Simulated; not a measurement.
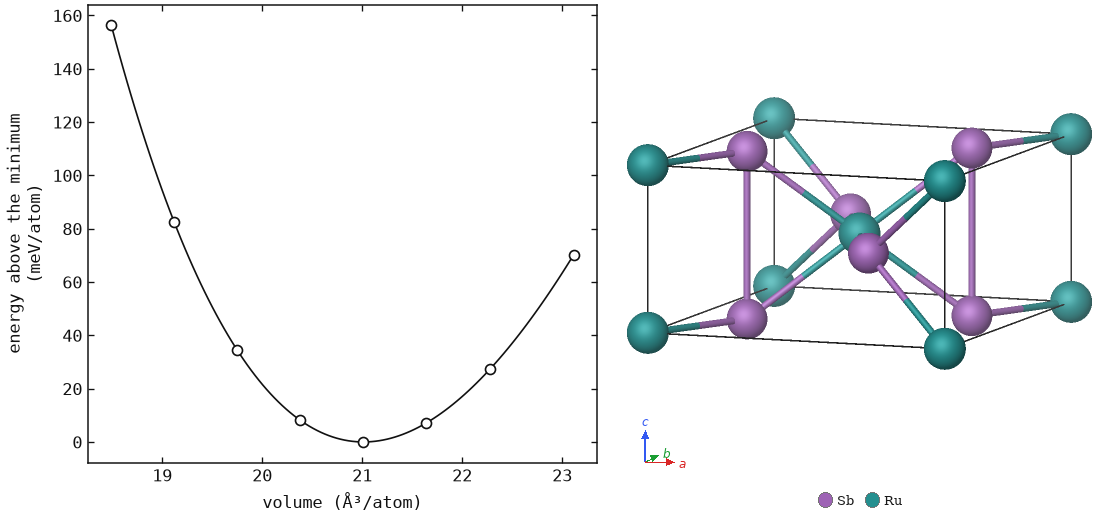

The picture above shows the energy above the minimum against volume for Sb₂Ru, space group Pnnm (No. 58). The conventional cell is drawn beside the plot.

Cell as given: a = 5.957 Å, b = 6.664 Å, c = 3.176 Å, α = 90.00°, β = 90.00°, γ = 90.00°; 6 atoms.

Computed with an electronic-structure code: third-order Birch-Murnaghan fit to density functional energies at scaled volumes of the given relaxed cell, shape and atoms relaxed at each volume (as far as symmetry leaves them free); energies count from the fitted minimum; plane waves with PAW datasets, Γ-centred k mesh. Level: PBEsol, no spin polarisation.

```
       setting     value
   wave cutoff    420 eV
        k mesh    6×6×12
   occupations  Gaussian
smearing width    0.1 eV
```

This calculation gives: equilibrium volume 21.01 Å³/atom and bulk modulus 129 GPa.

Now Ru is replaced by Ni on all its sites, which gives NiSb₂ in the same structure. The second calculation uses k mesh 8×6×10. How do these quantities change?

The equilibrium volume falls from 21.01 to 20.64 Å³/atom (−1.8 %) and the bulk modulus falls from 129 to 100 GPa (−22 %).

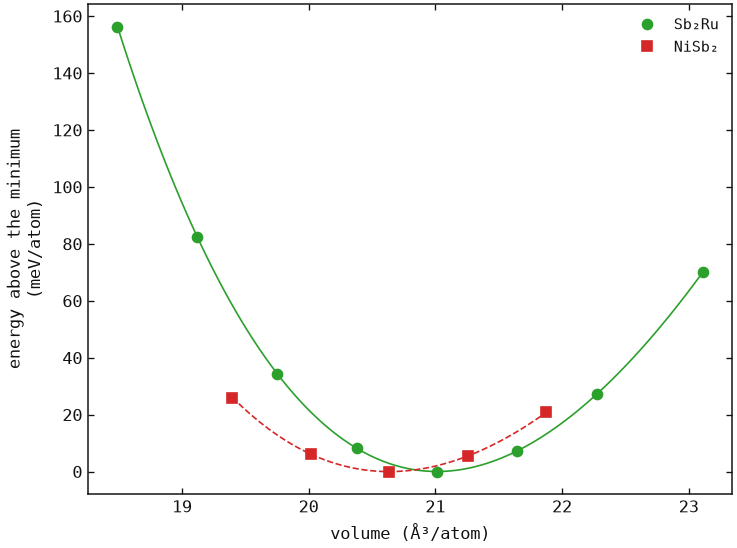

The two results together.

For Sb₂Ru, limits of the calculation: the gap is small or closes, and spin-orbit coupling could change it.

For NiSb₂, limits of the calculation: no spin polarisation, a magnetic state may lie lower.

V0 and the bulk modulus come from third-order Birch–Murnaghan fits.

Wall times with 6 atoms in the input, where recorded: PBEsol fixed-volume relaxation (10 runs), 71 s to 4.2 min each on 1 to 2 threads; PBEsol cell relaxation (2 runs), 1.9 to 6.7 min each on one thread. They ran on various Arm Neoverse and Intel Xeon processors. The times give a sense of scale, and aren't a controlled comparison. The hosts were shared, so the times are rough. The program was a development build.
